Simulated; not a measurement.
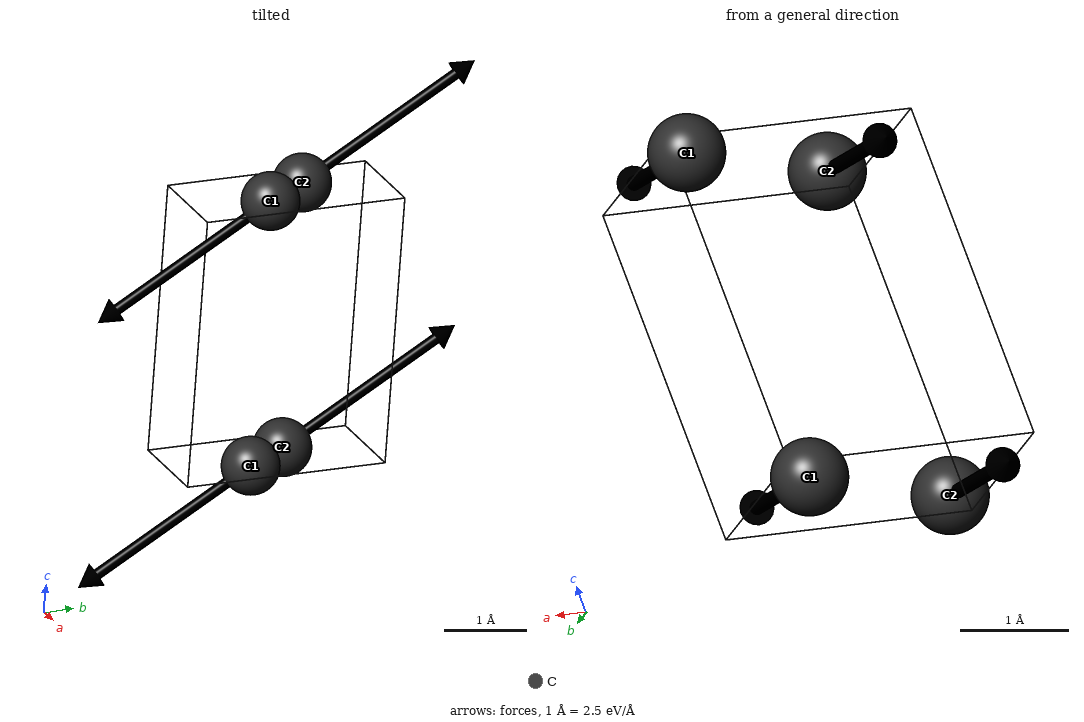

The figure gives a spheres-only picture of the atoms, viewed slightly off an axis and from a general direction. The cell (the run's own, in a reduced setting) is drawn as a box. The arrows are the computed forces on the atoms.

System: C. Run with an electronic-structure code, DFT PBEsol, scalar-relativistic, plane waves, PAW and these settings: wavefunction cutoff 420 eV, k-points about 0.19 Å⁻¹ apart, Gaussian smearing of 0.05 eV, no spin polarisation.

> Has this structure been optimised to equilibrium?

No. The atoms still feel forces of up to about 5.7 eV/Å, far above a usual threshold of 0.01 to 0.03 eV/Å.

> Which atom is furthest from force balance?

C1 and C2, about 5.7 eV/Å.

Its origin is a structure listed in the Materials Project. The cell was then strained or its atoms displaced on purpose. The program was used for an electronic-structure calculation on it.

Run time: the PBEsol single point behind this (2 atoms in its input) took 13 s of wall time on one thread (processor not recorded). Launch command: `dft run input.yaml --threads 1 --pin off --max-ram 1331MiB --backend cpu --events-out ev --progress --plain --runs-dir out`. The program was a development build.
